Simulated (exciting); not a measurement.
# A series of single points on Be

System: Be (P6₃/mmc, 2 atoms in the cell).
Method: Kohn-Sham DFT of a periodic cell, PBE, all-electron LAPW+lo, shipped species files, no spin polarisation (exciting sodium).

The 7 runs differ only in the geometry, by an even scaling of the cell at fixed fractional positions. The structure derives from an entry of the Crystallography Open Database.

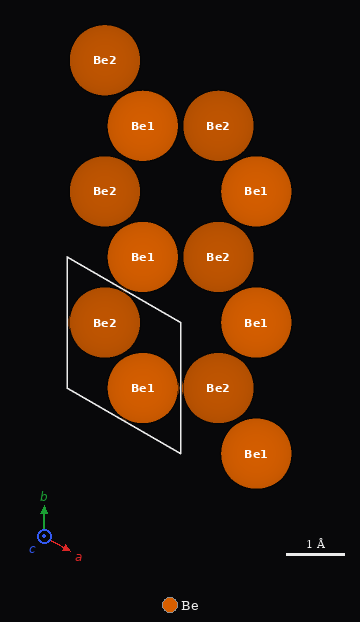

Figure 1. The structure of run 4 (spheres-only view of the cell of the calculation, repeated 2 × 3 × 1, along the c axis; atoms are numbered from 1 in the order of the input).

### Input of run 4
```
<input>
  <title>Be</title>
  <structure speciespath="./" tshift="false">
    <crystal scale="1">
      <basevect>4.318591112607 0.000000000000 0.000000000000</basevect>
      <basevect>-2.159295556304 3.740009612135 0.000000000000</basevect>
      <basevect>0.000000000000 0.000000000000 6.773156375884</basevect>
    </crystal>
    <species speciesfile="Be.xml" rmt="1.45">
      <atom coord="0.666666666700 0.333333333300 0.750000000000"/>
      <atom coord="0.333333333300 0.666666666700 0.250000000000"/>
    </species>
  </structure>
  <groundstate do="fromscratch" ngridk="13 13 8" rgkmax="6.5" gmaxvr="14" lmaxapw="10" lmaxmat="10" lmaxvr="8" xctype="GGA_PBE" stype="Fermi Dirac" swidth="0.00183747" nempty="10" ValenceRelativity="iora*" epsengy="1e-06" epspot="1e-06" maxscl="80" tforce="true" outputlevel="normal"/>
  <properties>
    <chargedensityplot>
      <plot3d>
        <box grid="12 12 18">
          <origin coord="0 0 0"/>
          <point coord="1 0 0"/>
          <point coord="0 1 0"/>
          <point coord="0 0 1"/>
        </box>
      </plot3d>
    </chargedensityplot>
    <elfplot>
      <plot3d>
        <box grid="12 12 18">
          <origin coord="0 0 0"/>
          <point coord="1 0 0"/>
          <point coord="0 1 0"/>
          <point coord="0 0 1"/>
        </box>
      </plot3d>
    </elfplot>
    <exccplot>
      <plot3d>
        <box grid="12 12 18">
          <origin coord="0 0 0"/>
          <point coord="1 0 0"/>
          <point coord="0 1 0"/>
          <point coord="0 0 1"/>
        </box>
      </plot3d>
    </exccplot>
  </properties>
</input>
```

Command:
```bash
OMP_NUM_THREADS=1 exciting_smp
```

Run 2 has the same physical settings and fractional positions; its lattice vectors (Å) are:
```
   2.254414    0.000000    0.000000
  -1.127207    1.952380    0.000000
   0.000000    0.000000    3.535759
```

### Results, with one run withheld

| run | volume per atom (Å³) | free energy per atom, from the lowest run given (meV) |
| --- | --- | --- |
| 1 | 7.619 | 4.90 |
| 2 | 7.781 | ? |
| 3 | 7.943 | 0.00 |
| 4 | 8.105 | 1.44 |
| 5 | 8.268 | 5.22 |
| 6 | 8.430 | 11.10 |
| 7 | 8.592 | 18.93 |

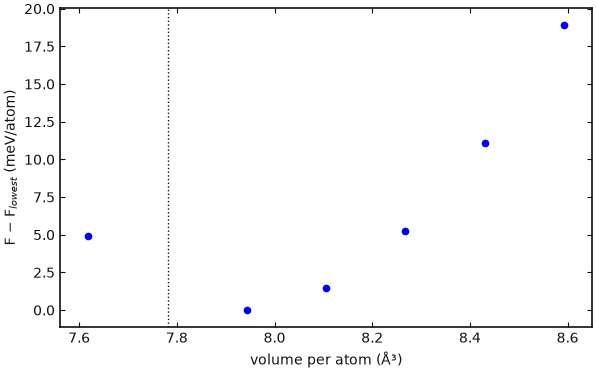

Figure 2. Free energy per atom of the runs given; the dotted line marks run 2.

What should run 2 give?

A cubic polynomial in V^(−2/3) (the Birch–Murnaghan form), fitted to the 6 runs given, misses them by under 0.01 meV per atom. With x = V^(−2/3) − 0.24695 Å⁻², it reads F = 2.231 − 990.65 x + 1.1032e+05 x² − 1.7094e+05 x³ (meV per atom). At run 2 it gives 1.08 meV per atom, and the run itself gives 1.08. The fit has its minimum at 7.929 Å³ per atom, where V d²F/dV² gives 123 GPa. Cell shape and fractional positions are held, so this is the stiffness under even scaling; the relaxed bulk modulus wasn't computed.

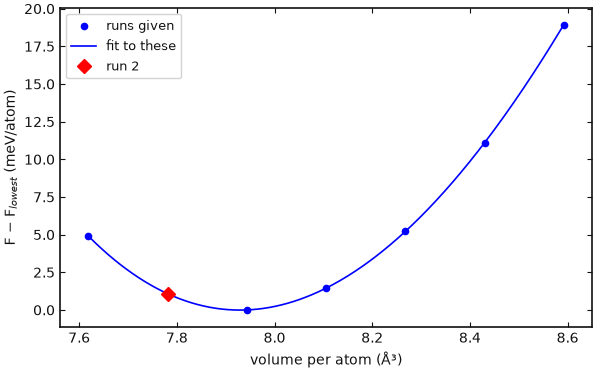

Figure 3. The fit and the withheld run.

### Some lines of the output (run 2)
```
[...]
 Absolute change in total energy   (target) :  0.240365E-03  ( 0.100000E-05)
 Total energy                               :       -29.53929930
 Fermi energy                               :         0.27607499
 DOS at Fermi energy (states/Ha/cell)       :         3.19415875
 Absolute change in total energy   (target) :  0.419177E-04  ( 0.100000E-05)
 Total energy                               :       -29.53929768
 Fermi energy                               :         0.27607501
 DOS at Fermi energy (states/Ha/cell)       :         3.19416134
 Absolute change in total energy   (target) :  0.162207E-05  ( 0.100000E-05)
 Total energy                               :       -29.53929789
 DOS at Fermi energy (states/Ha/cell)       :         3.19416090
 Absolute change in total energy   (target) :  0.209322E-06  ( 0.100000E-05)
 DOS at Fermi energy (states/Ha/cell)       :         3.19416089
 Absolute change in total energy   (target) :  0.512418E-08  ( 0.100000E-05)
```

Wall time of the runs with 2 atoms in the input: PBE equation of state (6 runs), 30 to 35 s each; PBE single point, 37 s. They ran on one thread of Intel Xeon 6975P-C (Granite Rapids). This isn't a like-for-like benchmark. The hosts were shared with other jobs, which can slow a run.
